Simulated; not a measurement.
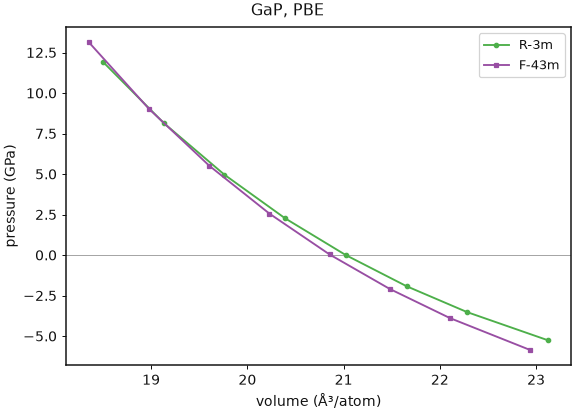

The figure shows the pressure against volume, with one curve for each structure, for GaP.

Method: third-order Birch-Murnaghan fit to density functional energies at scaled volumes of the given relaxed cell, shape and atoms relaxed at each volume (as far as symmetry leaves them free); energies count from the fitted minimum; plane waves with PAW datasets, Γ-centred k mesh. Level: PBE, no spin polarisation.

```tsv
setting	value
wave cutoff	420 eV
occupations	Gaussian
smearing width	0.02 eV
```

Settings that differ: R-3m: k mesh 9×9×9; F-43m: k mesh 8×8×8.

> Order the curves by fitted equilibrium volume, smallest first.

F-43m 20.87, R-3m 21.02 Å³/atom.

> Order the curves by fitted bulk modulus, smallest first.

R-3m 69.2, F-43m 76.7 GPa.

Note: odd k mesh can miss points on the zone edge (R-3m).

The computed values:

R-3m:
```json
{"volume (Å³/atom)": "18.500", "pressure (GPa)": "11.92"}
{"volume (Å³/atom)": "19.131", "pressure (GPa)": "8.15"}
{"volume (Å³/atom)": "19.762", "pressure (GPa)": "4.96"}
{"volume (Å³/atom)": "20.392", "pressure (GPa)": "2.27"}
{"volume (Å³/atom)": "21.023", "pressure (GPa)": "0.00"}
{"volume (Å³/atom)": "21.654", "pressure (GPa)": "-1.92"}
{"volume (Å³/atom)": "22.284", "pressure (GPa)": "-3.52"}
{"volume (Å³/atom)": "23.125", "pressure (GPa)": "-5.26"}
```

F-43m:
```json
{"volume (Å³/atom)": "18.352", "pressure (GPa)": "13.14"}
{"volume (Å³/atom)": "18.978", "pressure (GPa)": "9.02"}
{"volume (Å³/atom)": "19.603", "pressure (GPa)": "5.52"}
{"volume (Å³/atom)": "20.229", "pressure (GPa)": "2.56"}
{"volume (Å³/atom)": "20.854", "pressure (GPa)": "0.04"}
{"volume (Å³/atom)": "21.480", "pressure (GPa)": "-2.09"}
{"volume (Å³/atom)": "22.106", "pressure (GPa)": "-3.89"}
{"volume (Å³/atom)": "22.940", "pressure (GPa)": "-5.86"}
```

Wall times, where recorded: PBE single point (7 runs, 2 atoms), 1.4 to 2 s each; PBE cell relaxation (2 runs, 2 to 4 atoms), 6.5 to 46 s each; PBE fixed-volume relaxation (7 runs, 4 atoms), 34 to 50 s each. They ran on one thread of Arm Neoverse V1 or Arm Neoverse V2. Launch command: `dft run input.yaml --threads 1 --pin off --max-ram 2560MiB --backend cpu --events-out ev --progress --plain --runs-dir out`. This isn't a like-for-like benchmark. The hosts were shared, and the program was a development build.
